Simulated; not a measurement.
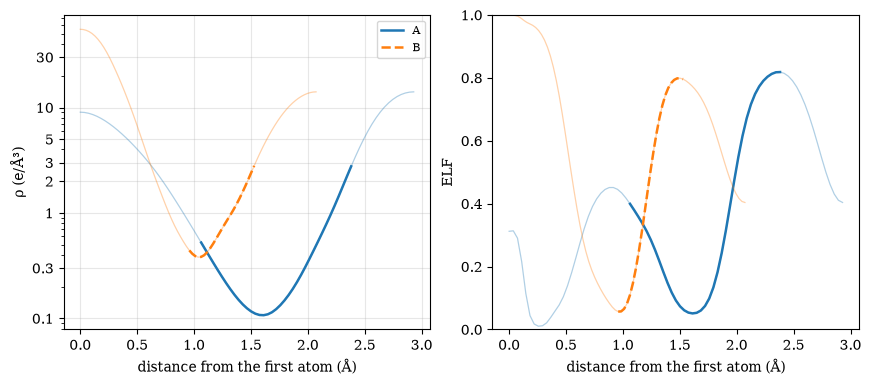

Figure 1: TlCoF₃. Valence pseudo-density and ELF along straight lines between neighbouring atoms. Thin, pale parts lie inside the atomic spheres.

Space group Pm-3m; a structure from a database of computed crystals, not necessarily the ambient phase; computed pressure about 3 GPa in this cell; spin-polarised.

All numbers below come from Kohn-Sham DFT of a periodic cell, PBE, built-in PAW.

Core electrons are frozen (PAW), and the valence fields are smoothed inside the atomic spheres.

```cif
data_structure
_symmetry_space_group_name_H-M 'P 1'
_symmetry_Int_Tables_number 1
_cell_length_a 4.1436
_cell_length_b 4.1436
_cell_length_c 4.1436
_cell_angle_alpha 90.000
_cell_angle_beta 90.000
_cell_angle_gamma 90.000
_cell_volume 71.14
loop_
_atom_site_label
_atom_site_type_symbol
_atom_site_fract_x
_atom_site_fract_y
_atom_site_fract_z
_atom_site_occupancy
Tl1 Tl 0.00000 0.00000 0.00000 1
Co1 Co 0.50000 0.50000 0.50000 1
F1 F 0.50000 0.50000 0.00000 1
F2 F 0.50000 0.00000 0.50000 1
F3 F 0.00000 0.50000 0.50000 1
```

**Which curve belongs to which contact (Co–F and Tl–F)? The first atom named is at distance zero.**

Curve A: Tl–F (2.93 Å): ρ at the midpoint is about 0.12 e/Å³, with its minimum of 0.11 e/Å³ about 1.6 Å from Tl; the ELF is about 0.10 at the midpoint: no shared electron pair shows on this line. Curve B: Co–F (2.07 Å): ρ at the midpoint is about 0.38 e/Å³; the ELF peaks at about 0.80 in the valence shell of F, 0.6 Å from its nucleus, and is about 0.10 at the midpoint; no shared electron pair shows on this line.

Time and hardware: the PBE single point behind this (5 atoms in its input) took 48 s on 2 threads of Intel Xeon at 2.5 GHz (Skylake/Cascade Lake), with a peak memory of 0.67 GiB. Command: `dft run input.yaml --threads 2 --pin off --max-ram 5120MiB --backend cpu --events-out ev --progress --plain --runs-dir out`. The host was shared with other jobs. The program was a development build.
